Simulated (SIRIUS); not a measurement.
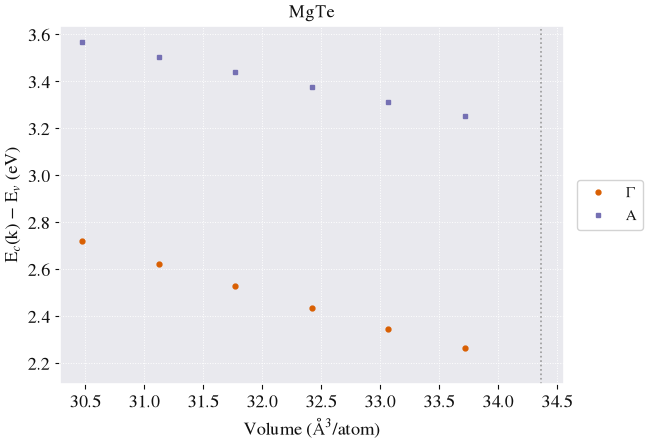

Lowest conduction level at each named k point, counted from the valence-band top at Γ. One run is left out (dotted line).

System: wurtzite MgTe, space group P6_3mc, 4 atoms in the cell. The cell is scaled at fixed shape and fractional positions. At 32.42 Å³/atom, a = 4.520 Å, c = 7.330 Å (hexagonal axes). SIRIUS 7.12.0; PBEsol, all-electron FP-LAPW, no spin polarisation, no spin-orbit coupling, 7×7×4 k mesh.

```
       volume  Γ (eV)  A (eV)
30.48 Å³/atom    2.72    3.57
31.13 Å³/atom    2.62    3.50
31.77 Å³/atom    2.53    3.44
32.42 Å³/atom    2.44    3.38
33.07 Å³/atom    2.35    3.31
33.72 Å³/atom    2.26    3.25
```

Question: Fill in the row for 34.37 Å³/atom.

Answer: Fits through the other points against the logarithm of the volume give 2.17 eV at Γ and 3.19 eV at A (straight lines). The run itself gives 2.18 and 3.19 eV, within 0.01 eV of the estimates.

Spin-orbit coupling is left out, which matters for Te. LDA, GGA and most meta-GGA functionals understate gaps.

Wall-clock times with 4 atoms in the input: PBEsol equation of state (6 runs), 2.6 to 3.2 min each; PBEsol single point, 3.2 min. They ran on one thread of Arm Neoverse V2. The times give a sense of scale, and aren't a controlled comparison. The hosts were shared, so the times are rough.
